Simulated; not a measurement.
Input file:

```
crystal:
  lattice:
    - [3.968352, 0.0, 0.0]
    - [0.0, 3.968352, 0.0]
    - [0.0, 0.0, 15.876415]
  atoms:
    - { symbol: Ba, position: [0.0, 0.0, 0.0] }
    - { symbol: Sr, position: [0.0, 0.0, 0.25092] }
    - { symbol: Sr, position: [0.0, 0.0, 0.5] }
    - { symbol: Sr, position: [0.0, 0.0, 0.74908] }
    - { symbol: Ti, position: [0.5, 0.5, 0.128175] }
    - { symbol: Ti, position: [0.5, 0.5, 0.375439] }
    - { symbol: Ti, position: [0.5, 0.5, 0.624561] }
    - { symbol: Ti, position: [0.5, 0.5, 0.871825] }
    - { symbol: O, position: [0.0, 0.5, 0.129738] }
    - { symbol: O, position: [0.0, 0.5, 0.375192] }
    - { symbol: O, position: [0.0, 0.5, 0.624808] }
    - { symbol: O, position: [0.0, 0.5, 0.870262] }
    - { symbol: O, position: [0.5, 0.5, 0.0] }
    - { symbol: O, position: [0.5, 0.5, 0.251433] }
    - { symbol: O, position: [0.5, 0.5, 0.5] }
    - { symbol: O, position: [0.5, 0.5, 0.748567] }
    - { symbol: O, position: [0.5, 0.0, 0.129738] }
    - { symbol: O, position: [0.5, 0.0, 0.375192] }
    - { symbol: O, position: [0.5, 0.0, 0.624808] }
    - { symbol: O, position: [0.5, 0.0, 0.870262] }
basis:
  ecutwfc: 500
kpoints:
  mp_grid: { grid: [8, 8, 2] }
hamiltonian:
  xc: r2scan
scf:
  occupations: { method: gaussian, width: 0.02 }
output:
  forces: true
  stress: true
  eigenvalues: true
  write_density: true
  write_potential: true
  elf: true
  volumetric_format: npy
relax:
  adjacent_minimum: "off"
  f_tol: 0.01
  max_steps: 40
```

Launched as:

```sh
dft run input.yaml --threads 4 --pin off --max-ram 10240MiB --backend cpu --events-out ev --progress --plain --runs-dir out
```

Below, planes, directions and counts refer to the conventional cell (a = 3.97 Å, b = 3.97 Å, c = 15.88 Å, α = 90.00°, β = 90.00°, γ = 90.00°).

Space group P4/mmm; a cell that goes back to a database of computed crystals (as listed there, or changed since), not necessarily the ambient phase; computed pressure about −5 GPa in this cell; computed without spin polarisation.

All numbers below come from DFT r2SCAN, scalar-relativistic, plane waves, PAW.

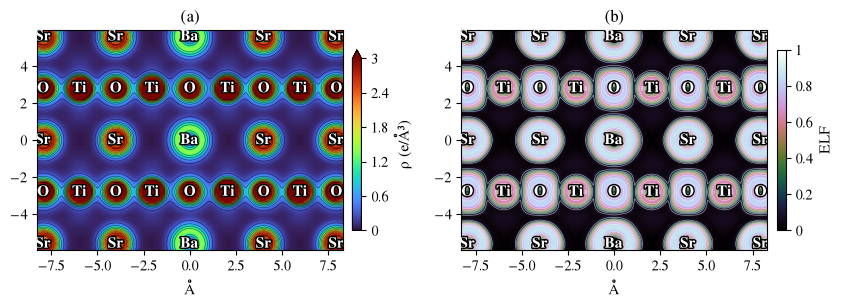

BaSr3Ti4O12. (a) valence electron density; (b) ELF on the (110) plane of the conventional cell.

In a PAW calculation such maps are meaningful between the atoms, not at the nuclei.

Q: Read the bonding off the picture.

A: The plane passes through Ba, Sr, Ti and O nuclei.
Ti–O (1.96 Å): ρ at the midpoint is about 0.7 e/Å³; the ELF peaks at about 0.85 in the valence shell of O, 0.6 Å from its nucleus, and is about 0.20 at the midpoint (no localised pair shows between them).
Ba–O (2.81 Å): ρ at the midpoint is about 0.2 e/Å³; the ELF is about 0.10 at the midpoint (an ionic contact with no shared pair).
Ti–O (2.05 Å): ρ at the midpoint is about 0.56 e/Å³; the ELF peaks at about 0.80 in the valence shell of O, 0.6 Å from its nucleus, and is about 0.20 at the midpoint: no shared electron pair shows on this line.
Between the atoms the lowest density in this plane is 0.03 e/Å³.
The features right at Ba, Sr and Ti lie inside the PAW spheres, where the map follows smoothed inner orbitals and isn't to be read closely.

Time and hardware: the r2SCAN relaxation behind this (20 atoms in its input) took 5.5 min of wall time on 4 threads of Intel Xeon at 2.5 GHz (Skylake/Cascade Lake), with a peak memory of 2.2 GiB. The host was shared, and the program was a development build.
